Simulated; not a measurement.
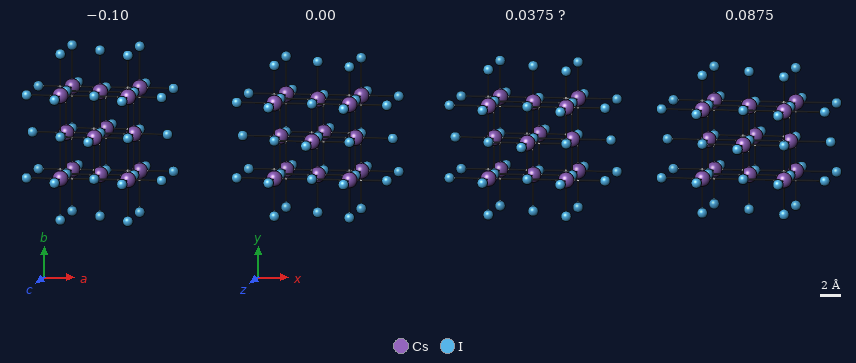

Crystalline CsI (Fm-3m): the cell is strained along x and oppositely along y, with the atoms kept at their fractional coordinates. x, y and z are the Cartesian axes of the input. The picture is a ball-and-stick view of the conventional cell (4 times the calculation's cell), seen along the c axis, with a slight tilt. Lengths and directions refer to the drawn axes.

These are results of DFT PBE, scalar-relativistic, plane waves, PAW, not measurements. (plane-wave cutoff 420 eV; k-point mesh 6 × 6 × 6; occupations gaussian; smearing width 0.05 eV; no spin polarisation). Energies (free energies at the smearing named) are counted from the cell as listed in its source, which wasn't relaxed.

```tsv
strain	energy change (meV/atom)
−0.1000	81.1
−0.0500	17.8
0.0000	0.0
0.0125	1.1
0.0250	4.3
0.0375	?
0.0625	28.5
0.0750	42.3
0.0875	59.7
```

Fill in the missing row.

A straight line between the two neighbours gives 12.4 meV/atom. A cubic through the four nearest rows (0.0125, 0.0250, 0.0625, 0.0750) gives, with Lagrange weights, (−0.3000)(1.1) + (1.0000)(4.3) + (0.5000)(28.5) + (−0.2000)(42.3) = 9.8 meV/atom. The calculation gives 9.8 meV/atom, so the cubic is right to the digits shown and the straight line 2.6 meV/atom too high, as the curve bends upwards here.

The whole profile:

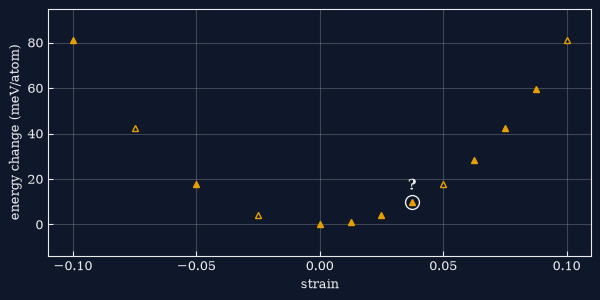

Cost: 9 of the runs behind this (PBE single point; inputs of 2 atoms) took 2.5 to 6.2 s of wall time each (median 6 s), on one thread (processor not recorded). Launch command: `dft run input.yaml --threads 1 --pin off --max-ram 1228MiB --backend cpu --events-out ev --progress --plain --runs-dir out`. The program was a development build.
